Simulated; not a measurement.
Geometry relaxation of Al$_{5}$Ga$_{2}$N$_{8}$ (part 2 of 2)

Continued. System: Al$_{5}$Ga$_{2}$N$_{8}$ (defect cell, 15 atoms in the cell). Method: DFT PBEsol, scalar-relativistic, plane waves, PAW, no spin polarisation; cutoff 420 eV, 4×4×4 k-mesh, Gaussian smearing of 0.05 eV. The structure derives from a Materials Project entry. It belongs to a series of runs on one base structure; here: Al vacancy after atom 2 has jumped, atoms relaxed.

Geometry of the input (Å; fractional positions):
```
-4.4070  4.4070  0.0000
0.0000  4.4070  -4.4070
-4.4070  0.0000  -4.4070
Al 0.5000  -0.0000  0.0000
Al 0.0000  0.5000  0.5000
Al 0.0000  -0.0000  0.5000
Al 0.5000  -0.0000  0.5000
Al 0.0000  0.5000  -0.0000
Ga 0.5000  0.5000  0.5000
Ga 0.0000  0.0000  0.0000
N  0.6276  0.1171  0.6276
N  0.1276  0.6171  0.1276
N  0.6276  0.6276  0.6276
N  0.1276  0.1276  0.1276
N  0.1171  0.6276  0.6276
N  0.6171  0.1276  0.1276
N  0.6276  0.6276  0.1171
N  0.1276  0.1276  0.6171
```

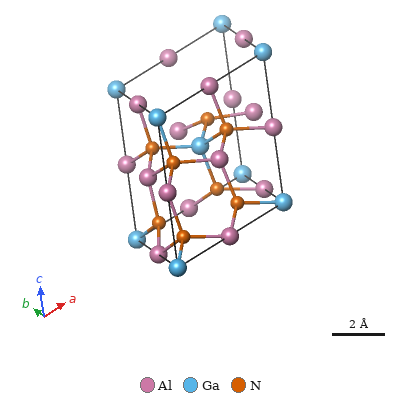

*The geometry at step 3 of the log (ball-and-stick view of the cell of the calculation, seen slightly off an axis).*

## The program's output, continued
```
SCF iter   1: F=—  HF=-13147.331740 eV  |F-HF|=—  |Δ(HF+E_count)|=         —  Δρ=1.08e-3  dr2=6.49e-4  ethr=8.09e-6  ⟨swp⟩=2.0  Hψ=1571  notcnv=0  defer=106
preconditioner: auto → Resta (q_TF=auto, 2.408 Å⁻¹)  ε∞=4.2  [insulator: Δε(μ)=0.049 eV  Ē_g=14.201 eV  σ=0.050 eV  W_gap=0.50  n_scr=50 (ndim 8)  ℏωp=25.5 eV  f_vac=0.001  D(μ)=6.53/eV (n_scr^D=58)  ε∞_Penn≈4.2]
SCF iter   2: F=—  HF=-13147.331580 eV  |F-HF|=—  |Δ(HF+E_count)|=   1.60e-4  Δρ=5.32e-4  dr2=1.65e-4  ethr=8.02e-7  ⟨swp⟩=1.0  Hψ=845  notcnv=0  defer=106
SCF iter   3: F=—  HF=-13147.331554 eV  |F-HF|=—  |Δ(HF+E_count)|=   2.60e-5  Δρ=4.50e-5  dr2=2.87e-6  ethr=2.04e-7  ⟨swp⟩=3.0  Hψ=1334  notcnv=0  defer=106
SCF iter   4: F=—  HF=-13147.331635 eV  |F-HF|=—  |Δ(HF+E_count)|=   8.08e-5  Δρ=8.67e-6  dr2=1.15e-7  ethr=3.54e-9  ⟨swp⟩=2.5  Hψ=1115  notcnv=0  defer=106
iter 5 did not close the SCF: its close was put off for the readings that it lacked (scf_convergence_deferred on its scf_iter line)
SCF iter   5: F=-13147.331635 eV  HF=-13147.331635 eV  |F-HF|=5.39e-8  |Δ(HF+E_count)|=   7.80e-9  Δρ=4.38e-6  dr2=2.46e-8  ethr=1.42e-10  ⟨swp⟩=2.0  Hψ=1144  notcnv=0  defer=106
SCF iter   6: F=-13147.331635 eV  HF=-13147.331635 eV  |F-HF|=1.27e-9  |Δ(HF+E_count)|=   1.78e-8  Δρ=1.54e-6  dr2=5.72e-9  ethr=3.03e-11  ⟨swp⟩=9.2  Hψ=3164  notcnv=0
SCF 5 converged in 6 iterations: F = -13147.331635 eV  dr2 = 5.72e-9
relax step   5: F+E_penalty+E_count = -13147.33163466 eV  Δ(F+E_penalty+E_count) = -4.417e-4 eV  max|allowed force component| = 8.613e-3 eV/Å  Δτ_max = 0.0062 Å  (6 SCF iters, accepted)
SCF converged after 6 iterations
Free energy (F): -13147.331635 eV
Harris-Foulkes:  -13147.331635 eV  (|F-HF|=1.27e-9)
Internal energy: -13147.323454 eV  (E = F + TS)
E sigma→0 (E₀):  -13147.327544 eV
Entropy (-TS):   -0.008181 eV (-0.545 meV/atom)
Fermi energy:    6.900870 eV
--- Per-component energies (eV) ---
  E_band       = -61.320238
  E_kinetic    = 1405.938362
  E_local      = -6414.539017  (includes V_loc(G=0)·N_el)
  E_nonlocal   = 1278.519678
  E_hartree    = 2774.718420
  E_xc         = -812.772280
  E_vxc        = -873.415965  (∫ρ·V_xc dr)
  E_paw        = -7161.448190  (= ΣΔE_a)
  E_vpaw       = -1007.257679  (= ΣTr[D̂ρ^β])
  E_aug_tail   = 0.000587  (compensation charges beyond the density's cutoff)
  E_ewald      = -4219.787455
  E_core_change = 2.046441  (= ΣΔE_core)
  E_smearing   = -0.008181  (= −TS)
  E_closure    = -0.000000  (closes the sum)
  Σ components = -13147.331635   (vs F -13147.331635, Δ=0.00e0)
--- Forces (eV/Å), atoms counted from 1 ---
  atom   1  Al     0.00861264     0.00000000     0.00000000
  atom   2  Al    -0.00861264    -0.00000000     0.00000000
  atom   3  Al    -0.00000000    -0.00000000     0.00000000
  atom   4  Al    -0.00000000    -0.00000000    -0.00861264
  atom   5  Al    -0.00000000    -0.00000000     0.00861264
  atom   6  Ga    -0.00000000     0.00039743     0.00000000
  atom   7  Ga    -0.00000000    -0.00039743     0.00000000
  atom   8  N     -0.00140813     0.00200556     0.00140813
  atom   9  N      0.00082099    -0.00343272    -0.00082099
  atom  10  N      0.00082099     0.00343272     0.00082099
  atom  11  N     -0.00140813    -0.00200556    -0.00140813
  atom  12  N      0.00140813     0.00200556    -0.00140813
  atom  13  N     -0.00082099    -0.00343272     0.00082099
  atom  14  N     -0.00082099     0.00343272    -0.00082099
  atom  15  N      0.00140813    -0.00200556     0.00140813
  max |Σ_I F_I| component: 9.37e-17 eV/Å
--- Stress (GPa, compression-positive) ---
        2.323198       0.000000       0.000000
       -0.000000       1.977195      -0.000000
        0.000000      -0.000000       2.323198
  P = ⅓ Tr σ = 2.2079 GPa (22.079 kbar)
--- Band table (eV; the first three rows and the last of 13) ---
  k-point 0: bands = ["-8.7693", "-7.5171", "-7.5171", "-7.4064", "-7.1757", "-7.1757", "-7.1648", "-6.7591", "-6.3516", "-6.3378", "-6.3177", "-6.2797", "-5.6703", "-5.5706", "-5.5706", "-5.2576", "-5.1569", "-5.1569", "-0.0531", "0.4772", "0.6136", "0.6136", "0.7801", "1.5259", "3.4373", "4.3172", "4.3172", "4.3907", "4.4829", "4.5181", "4.5181", "5.3814", "5.6769", "5.7610", "5.8360", "5.8360", "5.8804", "5.9914", "5.9914", "7.1614", "7.1614", "7.2336", "10.1672", "10.3788", "10.3788", "10.6177", "12.3308", "13.4103", "13.7310", "13.7310", "14.3453", "15.6135", "16.0326", "16.0824", "16.3509", "16.3509"]
  k-point 1: bands = ["-8.5780", "-7.6255", "-7.4726", "-7.4004", "-7.2173", "-7.1970", "-7.1913", "-6.8186", "-6.3466", "-6.3319", "-6.3225", "-6.2876", "-5.7646", "-5.6171", "-5.5773", "-5.3635", "-5.2037", "-5.1748", "0.3184", "0.8084", "0.9211", "1.0336", "1.2907", "1.7671", "3.5270", "3.7840", "3.9018", "4.0378", "4.5136", "4.5693", "4.6451", "4.9488", "4.9653", "5.0843", "5.4804", "5.6132", "5.6454", "5.9450", "5.9459", "6.6220", "7.1294", "7.2185", "10.9492", "11.1148", "11.1173", "11.3544", "12.7455", "13.7765", "14.0601", "14.1207", "14.7385", "15.0685", "15.3722", "15.4854", "16.1585", "16.4517"]
  k-point 2: bands = ["-8.1926", "-7.9556", "-7.4002", "-7.3761", "-7.2870", "-7.2368", "-7.2142", "-6.8913", "-6.3349", "-6.3340", "-6.3172", "-6.3097", "-5.7575", "-5.6781", "-5.5829", "-5.4921", "-5.2506", "-5.1909", "0.8714", "1.1155", "1.3434", "1.5247", "1.7554", "2.6996", "2.9009", "3.3171", "3.7009", "3.7650", "3.8959", "3.9886", "4.2967", "4.8359", "4.8769", "4.9614", "5.1268", "5.3662", "5.3811", "5.9225", "5.9668", "6.0562", "7.0908", "7.1877", "11.9501", "12.1181", "12.3686", "12.4403", "12.5513", "13.0177", "13.0987", "13.8052", "15.0723", "15.3124", "15.9317", "16.3000", "16.3843", "16.9587"]
  k-point 12: bands = ["-8.0381", "-7.7724", "-7.4868", "-7.4868", "-7.2679", "-7.2094", "-7.2094", "-6.9810", "-6.3456", "-6.3251", "-6.3187", "-6.2611", "-6.1876", "-5.7476", "-5.7476", "-5.4914", "-5.0720", "-5.0720", "1.6074", "1.6106", "2.1027", "2.1027", "2.1452", "2.2614", "2.9473", "3.3238", "3.3694", "3.3694", "3.3905", "3.4274", "4.0861", "4.0861", "4.4710", "5.1837", "5.1837", "5.3916", "5.3916", "5.4782", "5.6099", "6.0443", "6.9466", "6.9466", "12.2842", "12.5107", "13.0292", "13.0292", "13.8968", "14.1017", "14.1017", "14.7167", "14.9040", "15.2367", "15.4128", "15.4128", "15.9502", "16.3941"]
--- Relaxed structure (5 steps of the walk, 5 accepted, 0 SCFs on fresh bases) ---
  F+E_penalty+E_count = -13147.33163466 eV   max|allowed force component| = 8.613e-3 eV/Å
  atoms:
    - { symbol: Al, position: [0.49315053437194145, 0.006849465628058584, -0.006849465628058569] }
    - { symbol: Al, position: [0.006849465628058549, 0.49315053437194145, 0.5068494656280585] }
    - { symbol: Al, position: [0.0, 0.0, 0.5] }
    - { symbol: Al, position: [0.49315053437194145, 0.006849465628058549, 0.5068494656280585] }
    - { symbol: Al, position: [0.006849465628058576, 0.49315053437194145, -0.006849465628058576] }
    - { symbol: Ga, position: [0.5029373365252963, 0.5029373365252962, 0.49706266347470385] }
    - { symbol: Ga, position: [-0.0029373365252961417, -0.0029373365252961417, 0.002937336525296145] }
    - { symbol: N, position: [0.6275990864171136, 0.12304806510465444, 0.6246764242391161] }
    - { symbol: N, position: [0.09171057518601095, 0.6215405805857654, 0.14337442211411183] }
    - { symbol: N, position: [0.6433744221141118, 0.6433744221141118, 0.5917105751860108] }
    - { symbol: N, position: [0.1246764242391161, 0.12467642423911612, 0.1275990864171136] }
    - { symbol: N, position: [0.12304806510465449, 0.6275990864171135, 0.6246764242391161] }
    - { symbol: N, position: [0.6215405805857653, 0.09171057518601095, 0.14337442211411183] }
    - { symbol: N, position: [0.6433744221141118, 0.6433744221141118, 0.12154058058576556] }
    - { symbol: N, position: [0.12467642423911612, 0.12467642423911612, 0.6230480651046542] }
```

## Trajectory as extended XYZ (Å, eV, eV/Å), 5 frames, from step=1 to step=5
```
15
Lattice="-4.4070 4.4070 0.0000 0.0000 4.4070 -4.4070 -4.4070 0.0000 -4.4070" Properties=species:S:1:pos:R:3:forces:R:3 step=1 energy=-13146.67043
Al   -2.2035    2.2035    0.0000    0.8818   0.0000   0.0000
Al   -2.2035    2.2035   -4.4070   -0.8818   0.0000   0.0000
Al   -2.2035    0.0000   -2.2035    0.0000   0.0000   0.0000
Al   -4.4070    2.2035   -2.2035    0.0000   0.0000  -0.8818
Al    0.0000    2.2035   -2.2035    0.0000   0.0000   0.8818
Ga   -4.4070    4.4070   -4.4070    0.0000  -0.5777   0.0000
Ga    0.0000    0.0000    0.0000    0.0000   0.5777   0.0000
N    -5.5321    3.2819   -3.2819    0.0131   0.0603  -0.0131
N    -1.1251    3.2819   -3.2819    0.8578  -0.8514  -0.8578
N    -5.5321    5.5321   -5.5321    0.8578   0.8514   0.8578
N    -1.1251    1.1251   -1.1251    0.0131  -0.0603   0.0131
N    -3.2819    3.2819   -5.5321   -0.0131   0.0603   0.0131
N    -3.2819    3.2819   -1.1251   -0.8578  -0.8514   0.8578
N    -3.2819    5.5321   -3.2819   -0.8578   0.8514  -0.8578
N    -3.2819    1.1251   -3.2819   -0.0131  -0.0603  -0.0131
15
Lattice="-4.4070 4.4070 0.0000 0.0000 4.4070 -4.4070 -4.4070 0.0000 -4.4070" Properties=species:S:1:pos:R:3:forces:R:3 step=2 energy=-13147.20544
Al   -2.1615    2.2035    0.0000   -0.0506   0.0000   0.0000
Al   -2.2455    2.2035   -4.4070    0.0506   0.0000   0.0000
Al   -2.2035    0.0000   -2.2035    0.0000   0.0000   0.0000
Al   -4.4070    2.2035   -2.2455    0.0000   0.0000   0.0506
Al    0.0000    2.2035   -2.1615    0.0000   0.0000  -0.0506
Ga   -4.4070    4.3915   -4.4070    0.0000   0.1893   0.0000
Ga    0.0000    0.0155    0.0000    0.0000  -0.1893   0.0000
N    -5.5315    3.2963   -3.2824    0.0854  -0.1305  -0.0854
N    -1.0683    3.2158   -3.3387    0.3590  -0.4875  -0.3590
N    -5.4753    5.5981   -5.4753    0.3590   0.4875   0.3590
N    -1.1245    1.1107   -1.1245    0.0854   0.1305   0.0854
N    -3.2824    3.2963   -5.5315   -0.0854  -0.1305   0.0854
N    -3.3387    3.2158   -1.0683   -0.3590  -0.4875   0.3590
N    -3.3387    5.5981   -3.3387   -0.3590   0.4875  -0.3590
N    -3.2824    1.1107   -3.2824   -0.0854   0.1305  -0.0854
15
Lattice="-4.4070 4.4070 0.0000 0.0000 4.4070 -4.4070 -4.4070 0.0000 -4.4070" Properties=species:S:1:pos:R:3:forces:R:3 step=3 energy=-13147.32626
Al   -2.1460    2.2035    0.0000   -0.1024   0.0000   0.0000
Al   -2.2610    2.2035   -4.4070    0.1024   0.0000   0.0000
Al   -2.2035    0.0000   -2.2035    0.0000   0.0000   0.0000
Al   -4.4070    2.2035   -2.2610    0.0000   0.0000   0.1024
Al    0.0000    2.2035   -2.1460    0.0000   0.0000  -0.1024
Ga   -4.4070    4.4150   -4.4070    0.0000   0.1356   0.0000
Ga    0.0000   -0.0080    0.0000    0.0000  -0.1356   0.0000
N    -5.5225    3.3032   -3.2915    0.0102  -0.0254  -0.0102
N    -1.0254    3.1474   -3.3816   -0.0831  -0.0070   0.0831
N    -5.4324    5.6666   -5.4324   -0.0831   0.0070  -0.0831
N    -1.1155    1.1038   -1.1155    0.0102   0.0254   0.0102
N    -3.2915    3.3032   -5.5225   -0.0102  -0.0254   0.0102
N    -3.3816    3.1474   -1.0254    0.0831  -0.0070  -0.0831
N    -3.3816    5.6666   -3.3816    0.0831   0.0070   0.0831
N    -3.2915    1.1038   -3.2915   -0.0102   0.0254  -0.0102
15
Lattice="-4.4070 4.4070 0.0000 0.0000 4.4070 -4.4070 -4.4070 0.0000 -4.4070" Properties=species:S:1:pos:R:3:forces:R:3 step=4 energy=-13147.33119
Al   -2.1459    2.2035    0.0000    0.0155   0.0000   0.0000
Al   -2.2611    2.2035   -4.4070   -0.0155   0.0000   0.0000
Al   -2.2035    0.0000   -2.2035    0.0000   0.0000   0.0000
Al   -4.4070    2.2035   -2.2611    0.0000   0.0000  -0.0155
Al    0.0000    2.2035   -2.1459    0.0000   0.0000   0.0155
Ga   -4.4070    4.4267   -4.4070    0.0000   0.0228   0.0000
Ga    0.0000   -0.0197    0.0000    0.0000  -0.0228   0.0000
N    -5.5202    3.3056   -3.2938    0.0009   0.0009  -0.0009
N    -1.0337    3.1464   -3.3733   -0.0103  -0.0066   0.0103
N    -5.4407    5.6676   -5.4407   -0.0103   0.0066  -0.0103
N    -1.1132    1.1014   -1.1132    0.0009  -0.0009   0.0009
N    -3.2938    3.3056   -5.5202   -0.0009   0.0009   0.0009
N    -3.3733    3.1464   -1.0337    0.0103  -0.0066  -0.0103
N    -3.3733    5.6676   -3.3733    0.0103   0.0066   0.0103
N    -3.2938    1.1014   -3.2938   -0.0009  -0.0009  -0.0009
15
Lattice="-4.4070 4.4070 0.0000 0.0000 4.4070 -4.4070 -4.4070 0.0000 -4.4070" Properties=species:S:1:pos:R:3:forces:R:3 step=5 energy=-13147.33164
Al   -2.1431    2.2035    0.0000    0.0086   0.0000   0.0000
Al   -2.2639    2.2035   -4.4070   -0.0086   0.0000   0.0000
Al   -2.2035    0.0000   -2.2035    0.0000   0.0000   0.0000
Al   -4.4070    2.2035   -2.2639    0.0000   0.0000  -0.0086
Al    0.0000    2.2035   -2.1431    0.0000   0.0000   0.0086
Ga   -4.4070    4.4329   -4.4070    0.0000   0.0004   0.0000
Ga    0.0000   -0.0259    0.0000    0.0000  -0.0004   0.0000
N    -5.5188    3.3081   -3.2952   -0.0014   0.0020   0.0014
N    -1.0360    3.1433   -3.3710    0.0008  -0.0034  -0.0008
N    -5.4430    5.6707   -5.4430    0.0008   0.0034   0.0008
N    -1.1118    1.0989   -1.1118   -0.0014  -0.0020  -0.0014
N    -3.2952    3.3081   -5.5188    0.0014   0.0020  -0.0014
N    -3.3710    3.1433   -1.0360   -0.0008  -0.0034   0.0008
N    -3.3710    5.6707   -3.3710   -0.0008   0.0034  -0.0008
N    -3.2952    1.0989   -3.2952    0.0014  -0.0020   0.0014
```

## Key numbers

```json
{"quantity": "outcome", "value": "converged"}
{"quantity": "electrons treated", "value": "81"}
{"quantity": "free energy", "value": "−13147.3316 eV"}
{"quantity": "Fermi energy", "value": "6.901 eV"}
{"quantity": "gap on the k-point mesh", "value": "none (metallic)"}
{"quantity": "pressure", "value": "2.21 GPa"}
{"quantity": "final volume", "value": "171.18 Å³"}
{"quantity": "largest force (length of the vector) at the end", "value": "0.009 eV/Å"}
{"quantity": "hardware", "value": "4 threads of Arm Neoverse V1, 24 GiB of memory available, shared host"}
{"quantity": "wall time", "value": "18 s (CPU time 69 s)"}
{"quantity": "peak memory", "value": "0.58 GiB"}
```

## Notes

Warnings of the run: the SCF threshold is looser than advised for the printed stress. The cell holds an odd number of electrons but the run has no spin polarisation.
